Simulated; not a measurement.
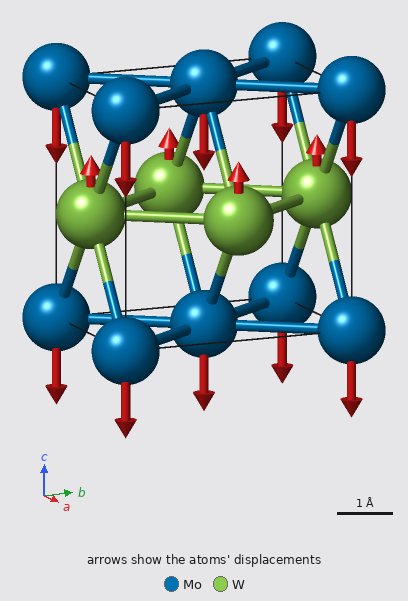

Lattice vibrations of solid MoW, space group Cmmm (No. 65), at the zone centre. The optical levels lie at 139, 170, 241 cm⁻¹. One mode is drawn. The red arrows give the relative displacements of the atoms. Style: ball-and-stick. Shown: the conventional cell (2 times the calculation's cell), slightly off an axis. Lengths and directions refer to the drawn axes.

All numbers below come from DFT PBE, scalar-relativistic, plane waves, PAW. (plane-wave cutoff 420 eV; k-point mesh 24 × 24 × 12; occupations fermi dirac; smearing width 0.15 eV; no spin polarisation)

The frequencies depend somewhat on the k-mesh and the smearing.

**To which level does it belong?**

The level at 241 cm⁻¹. This is the B₁u mode, the highest optical level, infrared-active by symmetry. The Mo sublattice moves against the W sublattice, along c; the kinetic energy is shared as Mo 66 %, W 34 %. In this calculation the crystal has no gap, so free carriers would screen its infrared response.

Timing: a run of the PBE phonon calculation behind this took 7.9 min of wall time on one thread of Arm Neoverse V2, with a peak memory of 1.6 GiB. The host was shared, so the time is rough. The program was a development build.
